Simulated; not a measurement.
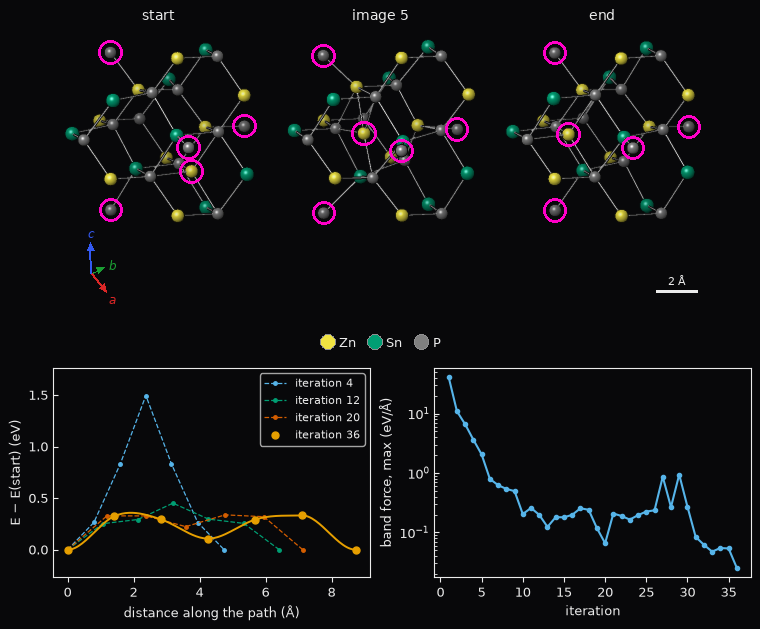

A search for the minimum-energy path of a defect cell of composition Zn5Sn4P8 (17 atoms in the cell) by the nudged elastic band. Images are numbered from 0 (start) to 6 (end). The plot follows the band through its iterations. A ball-and-stick model of the atoms within 5.6 Å of the middle of the path, seen slightly off an axis. The atoms that move most are ringed. Bonds to atoms that aren't drawn are left out.

Computed with DFT PBEsol, scalar-relativistic, plane waves, PAW. Set-up: plane-wave cutoff 420 eV; k-point mesh 3 × 3 × 3; Gaussian smearing 0.02 eV; 5 movable images; climbing image.

### How did the profile develop, and is the result final?

The run is converged, with reservations. The band converged in 36 iterations. The largest component of the band force went from 41 to 0.025 eV/Å. The climbing image converged on the top of the path. Its curvatures weren't checked. The first iteration put the highest image at 13.36 eV. The two ends have the same energy, and the highest point, image 5, lies 0.33 eV above the start. The profile has 2 maxima (images 1, 5) with a dip at image 3 (+0.11 eV), so the process runs in steps.

Limits of the set-up: the periodic images lie only 7.9 Å apart, so the values are limited by the cell's size.

Cost: 77 min on 4 threads of Arm Neoverse V1, on a shared host, peak memory 2.7 GiB.
